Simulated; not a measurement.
The coordinates of a crystal:

```yaml
crystal:
  lattice:
    - [5.92150, 0.00000, 0.00000]
    - [0.00000, 5.92150, 0.00000]
    - [0.00000, 0.00000, 5.25138]
  atoms:
    - { symbol: Ta, position: [0.33642, 0.16358, 0.50000] }
    - { symbol: Ta, position: [0.83642, 0.33642, 0.50000] }
    - { symbol: Ta, position: [0.16358, 0.33642, 0.00000] }
    - { symbol: Ta, position: [0.66358, 0.16358, 0.00000] }
    - { symbol: Si, position: [0.00000, 0.00000, 0.25000] }
    - { symbol: Si, position: [0.00000, 0.00000, 0.75000] }
    - { symbol: Ta, position: [0.83642, 0.66358, 0.00000] }
    - { symbol: Ta, position: [0.33642, 0.83642, 0.00000] }
    - { symbol: Ta, position: [0.66358, 0.83642, 0.50000] }
    - { symbol: Ta, position: [0.16358, 0.66358, 0.50000] }
    - { symbol: Si, position: [0.50000, 0.50000, 0.75000] }
    - { symbol: Si, position: [0.50000, 0.50000, 0.25000] }
```

Q: Work out the structure from the coordinates.

A: The structure is one of Ta2Si. Symmetry: I4/mcm (No. 140), body-centred tetragonal lattice. Cell content 8 Ta, 4 Si; Z = 4. Counting contacts within bonding distance, the coordination numbers are Ta 7 and Si 8. Some metal-metal contacts may not be counted.

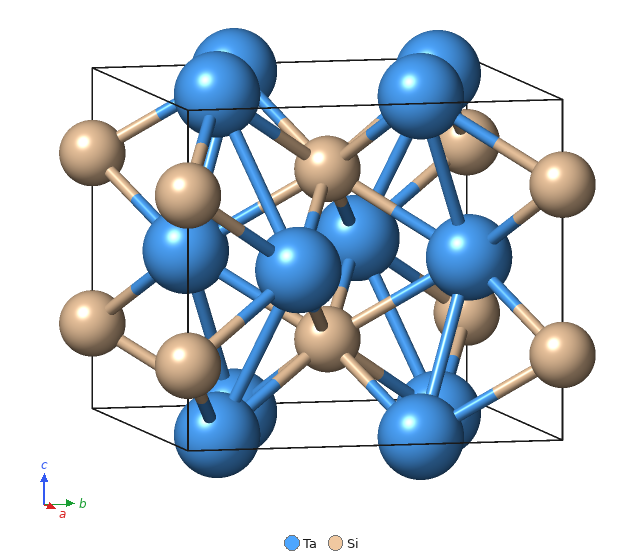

This ball-and-stick model is shown slightly off an axis. Atoms at the boundary of the conventional unit cell (the box) are drawn once for each face, edge or corner they touch. Colours: tantalum blue, silicon light orange.

The starting point was a structure listed in the Materials Project. The cell was then strained or its atoms displaced on purpose. It went into a calculation with the program.

At this level of theory the run's own cell isn't at rest (compressed, at 12 GPa), so its distances can differ from those at equilibrium, the more so the softer the solid.

Run time: the r2SCAN single point behind this (6 atoms in its input) took 19 s (wall time) on 2 threads of virtual AMD Turin (Zen 5), with a peak memory of 1 GiB. Launch command: `dft run input.yaml --threads 2 --pin off --max-ram 5120MiB --backend cpu --events-out ev --progress --plain --runs-dir out`. The host was shared, so the time is rough. The program was a development build.
